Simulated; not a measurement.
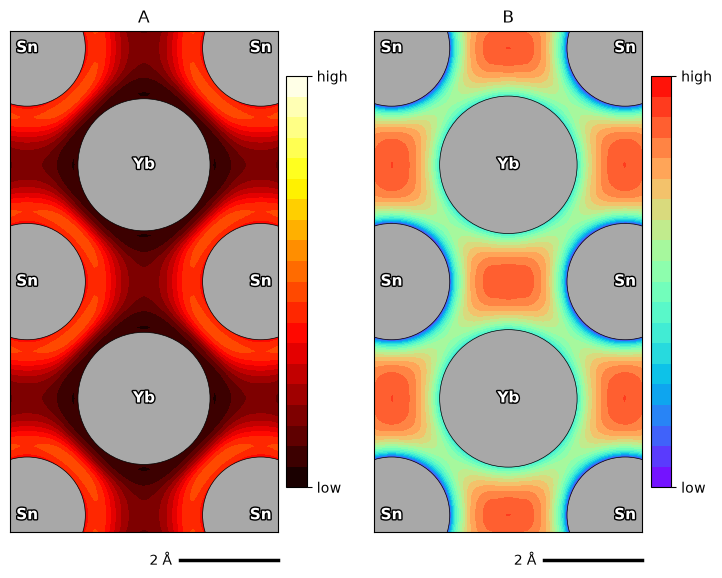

YbSn$_{3}$: 2 fields on the (101̄) plane of the calculation cell with its axes reversed, with unlabelled colour scales. Grey discs cover the atomic cores.

Space group Pm-3m; no Hubbard U on the f states and no spin–orbit coupling; the program warned that no starting moments were given; spin-polarised, but the moments vanished.

The calculation used an electronic-structure code, DFT, PAW plane waves, PBE.

Match the panels to the quantities (electron localisation function and electrostatic potential energy of an electron).

Answer. Panel A: electron localisation function. Panel B: electrostatic potential energy of an electron (low next to the atoms, rising into the space between them). From the grid: Yb–Sn (3.36 Å): the ELF is about 0.25 at the midpoint and 0.10 at its lowest between the atoms; no localised pair shows between them.

Cost: the run behind this (8 atoms in its input) took 56 s on one thread (processor not recorded). The program was a development build.
